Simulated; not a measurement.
# Mending a geometry relaxation on TiSi2

System: TiSi2 (3 atoms in the cell).
Method of the first run: DFT, PBEsol, plane waves, PAW, no spin polarisation.

The structure derives from a Materials Project entry. Some settings of this run were made unusual or wrong on purpose. Text and figures count atoms from 1; the logs count them from 0 in places.

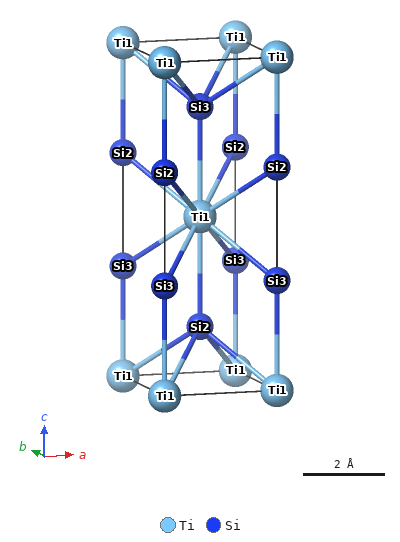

Fig. 1: The input geometry (ball-and-stick view of the cell 2 times as large as that of the calculation, set on its symmetry axes, seen slightly off an axis; atoms are numbered from 1 in the order of the input).

## The input, the first run
```yaml
crystal:
  lattice:
    - [-1.472872, 1.71213, 4.212083]
    - [1.472872, -1.71213, 4.212083]
    - [1.472872, 1.71213, -4.212083]
  atoms:
    - { symbol: Ti, position: [0.0, 0.0, 0.0] }
    - { symbol: Si, position: [0.670078, 0.670078, 0.0] }
    - { symbol: Si, position: [0.329922, 0.329922, 0.0] }
hamiltonian:
  xc: pbesol
  pseudopotentials: { kind: paw }
kpoints:
  mp_grid: { grid: [12, 12, 12] }
scf:
  occupations: { method: fixed }
  max_iter: 60
output:
  forces: true
  stress: true
  eigenvalues: true
relax:
  f_tol: 0.01
  max_steps: 40
  cell: { stress_tol: 0.05 }
```

Launched with:
```bash
dft run input.yaml --threads 2 --pin off --max-ram 5632MiB --backend cpu --events-out ev --progress --plain --runs-dir out
```

Hardware: 2 threads of Intel Xeon @ 2.50GHz (Skylake/Cascade Lake), 189 GiB of memory available, shared host.

## Output, shortened to warnings, some set-up lines, iterations and results (the first run)
```
Basis set: ecut = 420 eV, 839 PW (Γ), FFT grids on a1+a3, a2+a3, a3, exchange–correlation on 48×40×64 points (8 copies of the dense FFT grid, shifted against one another)
Symmetry: 8 space group operations
k-points: 280 of 1728
Initial density: superposition of atomic densities (neutral atoms: chi_scale 0, normalization atom), corrected by the library's trained network
[...]
SCF iter   1: F=—  HF=-3717.578532 eV  |F-HF|=—  |Δ(HF+E_count)|=         —  Δρ=1.20e-2  dr2=8.17e-2  ethr=1.77e-3  ⟨swp⟩=4.2  Hψ=19749  notcnv=0  defer=137
SCF iter   2: F=—  HF=-3717.600442 eV  |F-HF|=—  |Δ(HF+E_count)|=   2.19e-2  Δρ=1.72e-2  dr2=2.20e-1  ethr=4.09e-4  ⟨swp⟩=3.2  Hψ=9587  notcnv=0  defer=475  recentre
SCF iter   3: F=—  HF=-3717.565469 eV  |F-HF|=—  |Δ(HF+E_count)|=   3.50e-2  Δρ=5.03e-3  dr2=9.76e-3  ethr=4.09e-4  ⟨swp⟩=3.0  Hψ=7021  notcnv=0  defer=458
SCF iter   4: F=—  HF=-3717.563692 eV  |F-HF|=—  |Δ(HF+E_count)|=   1.78e-3  Δρ=8.91e-4  dr2=1.91e-4  ethr=4.88e-5  ⟨swp⟩=2.0  Hψ=5671  notcnv=0  defer=554
SCF iter   5: F=—  HF=-3717.563680 eV  |F-HF|=—  |Δ(HF+E_count)|=   1.15e-5  Δρ=2.38e-4  dr2=8.76e-6  ethr=9.54e-7  ⟨swp⟩=2.2  Hψ=4851  notcnv=0  defer=163
[... 59 lines ...]
SCF iter   2: F=—  HF=-3717.922380 eV  |F-HF|=—  |Δ(HF+E_count)|=   1.29e-7  Δρ=5.23e-6  dr2=2.08e-8  ethr=4.16e-11  ⟨swp⟩=2.0  Hψ=6419  notcnv=0  defer=16
SCF iter   3: F=—  HF=-3717.922380 eV  |F-HF|=—  |Δ(HF+E_count)|=   3.40e-9  Δρ=1.27e-6  dr2=6.39e-10  ethr=4.16e-11  ⟨swp⟩=2.6  Hψ=6078  notcnv=0  defer=16
SCF iter   4: F=-3717.922380 eV  HF=-3717.922380 eV  |F-HF|=5.46e-12  |Δ(HF+E_count)|=  4.41e-11  Δρ=2.30e-7  dr2=1.57e-11  ethr=1.00e-12  ⟨swp⟩=6.1  Hψ=22018  notcnv=0
SCF 9 converged in 4 iterations: F = -3717.922380 eV  dr2 = 1.57e-11
relax step   9: F+E_penalty+E_count = -3717.92238034 eV  Δ(F+E_penalty+E_count) = -2.392e-6 eV  max|allowed force component| = 3.983e-4 eV/Å  Δτ_max = 0.0000 Å  P = +0.002 …
basis re-selected at this cell: Δ(F+E_penalty+E_count) = -2.392e-6 eV, ΔP = +0.000 GPa vs the last step (what re-selecting the basis moved, of the pressure what is left beyond the Pulay correction that the steps carried, after the strain that the cell walked since its last selection, with what the …
SCF converged after 4 iterations
Free energy (F): -3717.922380 eV
Harris-Foulkes:  -3717.922380 eV  (|F-HF|=5.46e-12)
Internal energy: -3717.922380 eV  (E = F + TS)
E sigma→0 (E₀):  -3717.922380 eV
Fermi energy:    13.120712 eV
--- Per-component energies (eV) ---
  E_band       = -108.709103
  E_kinetic    = 360.102559
  E_local      = -1010.933888  (includes V_loc(G=0)·N_el)
  E_nonlocal   = 60.938109
  E_hartree    = 438.717518
  E_xc         = -210.031079
  E_vxc        = -220.375082  (∫ρ·V_xc dr)
  E_paw        = -2020.489745  (= ΣΔE_a)
  E_vpaw       = -175.876078  (= ΣTr[D̂ρ^β])
  E_aug_tail   = 0.000133  (compensation charges beyond the density's cutoff)
  E_ewald      = -1336.428492
  E_core_change = 0.202506  (= ΣΔE_core)
  E_smearing   = -0.000000  (= −TS)
  E_closure    = 0.000000  (closes the sum)
  Σ components = -3717.922380   (vs F -3717.922380, Δ=0.00e0)
--- Forces (eV/Å), atoms counted from 1 ---
  atom   1  Ti     0.00000000     0.00000000    -0.00000000
  atom   2  Si     0.00000000     0.00000000    -0.00039826
  atom   3  Si     0.00000000     0.00000000     0.00039826
  max |Σ_I F_I| component: 2.17e-19 eV/Å
--- Stress (GPa, compression-positive) ---
        0.001281       0.000000       0.000000
        0.000000      -0.003255       0.000000
        0.000000       0.000000       0.006669
  P = ⅓ Tr σ = 0.0016 GPa (0.016 kbar)
--- Relaxed structure (7 steps of the walk, 7 accepted, 2 SCFs on fresh bases) ---
  F+E_penalty+E_count = -3717.92238034 eV   max|allowed force component| = 3.983e-4 eV/Å   (the final SCF, on the basis selected at the relaxed cell)
  cell:  # Å, volume = 42.4158 Å³
    - [-1.6038983441687922, 1.6041461388663283, 4.121416418294331]
    - [1.6038983441687922, -1.6041461388663283, 4.121416418294331]
    - [1.6038983441687922, 1.6041461388663283, -4.121416418294331]
  atoms:
    - { symbol: Ti, position: [-9.144786294036635e-35, 1.5335196775561746e-33, 1.624967540496541e-33] }
    - { symbol: Si, position: [0.6819299955952258, 0.6819299955952258, -1.2797957292518792e-34] }
[...]
```

### What went wrong, and how is the input to be mended?

A setting was made wrong on purpose: fixed occupations whatever the gap (`scf.occupations`). Fixed occupations are valid only where a gap stays open. The program still converged, but the numbers can't be taken as results for the intended system. The program warns: filled and empty bands overlap.

A run of the same system that converges differs from this input as follows (lines with − go, lines with + come):
```diff
-  occupations: { method: fixed }
-  max_iter: 60
+  occupations: { method: fermi_dirac, width: 0.05 }
```

## Output, shortened to warnings, some set-up lines, iterations and results (the second run)
```
Basis set: ecut = 420 eV, 839 PW (Γ), FFT grids on a1+a3, a2+a3, a3, exchange–correlation on 48×40×64 points (8 copies of the dense FFT grid, shifted against one another)
Symmetry: 8 space group operations
k-points: 280 of 1728
Initial density: superposition of atomic densities (neutral atoms: chi_scale 0, normalization atom), corrected by the library's trained network
[...]
SCF iter   1: F=—  HF=-3718.391108 eV  |F-HF|=—  |Δ(HF+E_count)|=         —  Δρ=5.34e-3  dr2=1.30e-2  ethr=1.77e-3  ⟨swp⟩=5.1  Hψ=21986  notcnv=0
SCF iter   2: F=—  HF=-3718.388326 eV  |F-HF|=—  |Δ(HF+E_count)|=   2.78e-3  Δρ=2.99e-3  dr2=4.89e-3  ethr=6.52e-5  ⟨swp⟩=2.0  Hψ=7175  notcnv=0
SCF iter   3: F=—  HF=-3718.387063 eV  |F-HF|=—  |Δ(HF+E_count)|=   1.26e-3  Δρ=9.68e-4  dr2=4.47e-4  ethr=2.44e-5  ⟨swp⟩=2.3  Hψ=5400  notcnv=0
SCF iter   4: F=—  HF=-3718.386973 eV  |F-HF|=—  |Δ(HF+E_count)|=   8.99e-5  Δρ=2.45e-4  dr2=2.23e-5  ethr=2.23e-6  ⟨swp⟩=3.0  Hψ=6712  notcnv=0
SCF iter   5: F=—  HF=-3718.386952 eV  |F-HF|=—  |Δ(HF+E_count)|=   2.05e-5  Δρ=4.84e-5  dr2=5.30e-7  ethr=1.11e-7  ⟨swp⟩=2.6  Hψ=5803  notcnv=0
[... 30 lines ...]
SCF iter   2: F=—  HF=-3718.400138 eV  |F-HF|=—  |Δ(HF+E_count)|=   5.78e-6  Δρ=6.05e-7  dr2=1.24e-10  ethr=2.25e-12  ⟨swp⟩=3.3  Hψ=8083  notcnv=0
SCF iter   3: F=—  HF=-3718.400138 eV  |F-HF|=—  |Δ(HF+E_count)|=  2.00e-11  Δρ=3.22e-7  dr2=4.46e-11  ethr=1.00e-12  ⟨swp⟩=1.6  Hψ=4444  notcnv=0
SCF iter   4: F=-3718.400138 eV  HF=-3718.400138 eV  |F-HF|=5.00e-12  |Δ(HF+E_count)|=  1.05e-11  Δρ=1.14e-7  dr2=7.00e-12  ethr=1.00e-12  ⟨swp⟩=5.2  Hψ=15612  notcnv=0
SCF 6 converged in 4 iterations: F = -3718.400138 eV  dr2 = 7.00e-12
relax step   6: F+E_penalty+E_count = -3718.40013791 eV  Δ(F+E_penalty+E_count) = +1.973e-6 eV  max|allowed force component| = 1.304e-3 eV/Å  Δτ_max = 0.0000 Å  P = -0.005 …
basis re-selected at this cell: Δ(F+E_penalty+E_count) = +1.973e-6 eV, ΔP = -0.000 GPa vs the last step (what re-selecting the basis moved, of the pressure what is left beyond the Pulay correction that the steps carried, after the strain that the cell walked since its last selection, with what the …
SCF converged after 4 iterations
Free energy (F): -3718.400138 eV
Harris-Foulkes:  -3718.400138 eV  (|F-HF|=5.00e-12)
Internal energy: -3718.389413 eV  (E = F + TS)
E sigma→0 (E₀):  -3718.394776 eV
Entropy (-TS):   -0.010725 eV (-3.575 meV/atom)
Fermi energy:    12.684090 eV
--- Per-component energies (eV) ---
  E_band       = -102.487602
  E_kinetic    = 360.328386
  E_local      = -1013.053274  (includes V_loc(G=0)·N_el)
  E_nonlocal   = 59.648466
  E_hartree    = 443.488807
  E_xc         = -210.514039
  E_vxc        = -221.023726  (∫ρ·V_xc dr)
  E_paw        = -2020.104914  (= ΣΔE_a)
  E_vpaw       = -175.365301  (= ΣTr[D̂ρ^β])
  E_aug_tail   = 0.000140  (compensation charges beyond the density's cutoff)
  E_ewald      = -1338.385491
  E_core_change = 0.202506  (= ΣΔE_core)
  E_smearing   = -0.010725  (= −TS)
  E_closure    = -0.000000  (closes the sum)
  Σ components = -3718.400138   (vs F -3718.400138, Δ=0.00e0)
--- Forces (eV/Å), atoms counted from 1 ---
  atom   1  Ti     0.00000000     0.00000000     0.00000000
  atom   2  Si     0.00000000     0.00000000     0.00130449
  atom   3  Si     0.00000000     0.00000000    -0.00130449
  max |Σ_I F_I| component: 4.34e-19 eV/Å
--- Stress (GPa, compression-positive) ---
       -0.007622       0.000000       0.000000
        0.000000      -0.002710       0.000000
        0.000000       0.000000      -0.004459
  P = ⅓ Tr σ = -0.0049 GPa (-0.049 kbar)
--- Relaxed structure (4 steps of the walk, 4 accepted, 2 SCFs on fresh bases) ---
  F+E_penalty+E_count = -3718.40013791 eV   max|allowed force component| = 1.304e-3 eV/Å   (the final SCF, on the basis selected at the relaxed cell)
  cell:  # Å, volume = 41.4288 Å³
    - [-1.464282073026096, 1.698544190621133, 4.164285739727084]
    - [1.464282073026096, -1.698544190621133, 4.164285739727084]
    - [1.464282073026096, 1.698544190621133, -4.164285739727084]
  atoms:
    - { symbol: Ti, position: [-9.116350969863355e-21, -9.116350969863325e-21, 2.996587249867888e-35] }
[...]
```

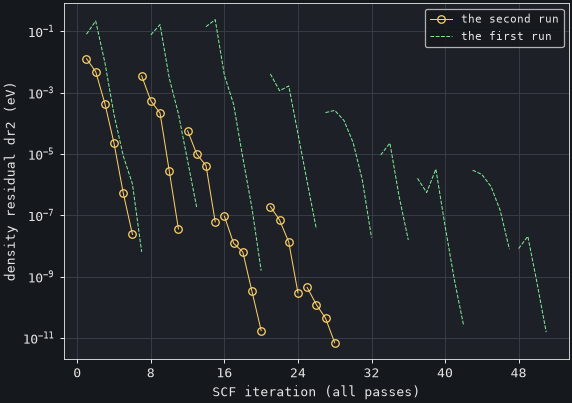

Fig. 2: Convergence of the two runs: density residual dr2 against the SCF iteration. A break in a curve parts two SCF passes. The second run takes 28 iterations in all, and the first run takes 51.

## The two runs side by side

```tsv
quantity	the first run	the second run
outcome	converged	converged
free energy per atom (eV)	−1239.3075	−1239.4667
energy per atom, smearing taken to zero (eV)	−1239.3075	−1239.4649
gap on the mesh (eV)	0.00	0.00
pressure (GPa)	0.00	0.00
volume per atom (Å³)	14.14	13.81
largest force (eV/Å)	0.000	0.001
SCF iterations	51	28
irreducible k-points	280	280
wall time (shared host)	1.7 min	63 s
```

The energy of the second run (smearing taken to zero) is 157.5 meV per atom lower, which comes mainly from the change of smearing; a solver setting shouldn't move a converged energy. The volume per atom goes from 14.14 to 13.81 Å³. The SCF takes 28 iterations over all geometry steps against 51. On the same kind of shared host the second run took about 0.61 times as long.
